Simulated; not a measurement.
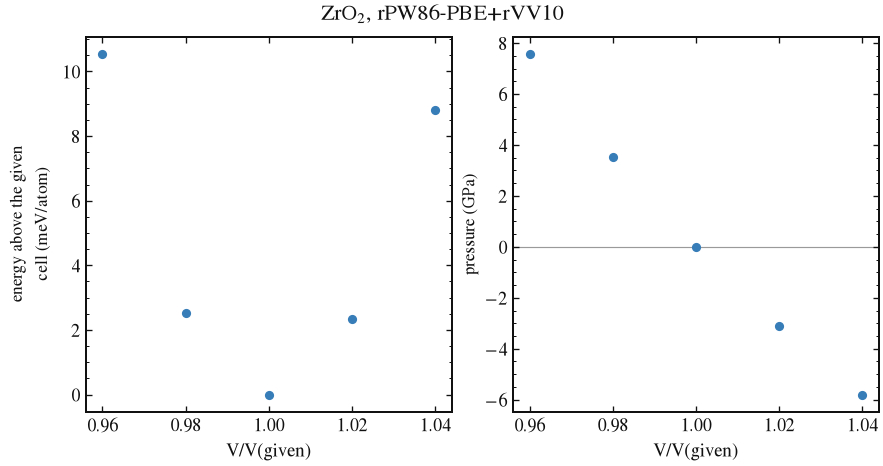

Plotted: energy above the given cell and pressure against V/V(given) for ZrO₂, space group P4_2/nmc (No. 137).

Cell as given: a = 3.638 Å, b = 3.638 Å, c = 5.292 Å, α = 90.00°, β = 90.00°, γ = 90.00°; 6 atoms.

How it was computed, with an electronic-structure code: plane-wave density functional theory, PAW datasets, Gaussian smearing 0.05 eV: equation of state, the given zero-pressure cell scaled in volume with shape and atoms relaxed (as far as symmetry leaves them free). Level: rPW86-PBE with rVV10, no spin polarisation. The state reached is without moments.

exact exchange fraction 0; fraction rule fixed; exchange screening 0 1/Å; wave cutoff 420 eV; k mesh 6×6×6.

V(given) is 11.67 Å³/atom.

**Where is the energy above the given cell lowest, and are there other minima?**

The lowest computed point is at V/V(given) 1.00 (0.00 meV/atom), and no other minimum shows among the points.

**What does the pressure do across the range?**

It falls from 7.57 GPa at V/V(given) 0.96 to −5.80 GPa at 1.04, and changes sign near 1.00.

The computed values:

```csv
V/V(given),energy above the given cell (meV/atom),pressure (GPa)
0.96,10.54,7.57
0.98,2.51,3.53
1.00,0.00,-0.01
1.02,2.34,-3.12
1.04,8.82,-5.80
```

Cost: 5 of the runs behind this (inputs of 6 atoms) took 7.8 to 8.6 s of wall time each (median 8.1 s), on 4 threads of Arm Neoverse V1. Launch command: `dft run input.yaml --threads 4 --pin off --max-ram 8192MiB --backend cpu --events-out ev --progress --plain --runs-dir out`. The hosts were shared, and the program was a development build.
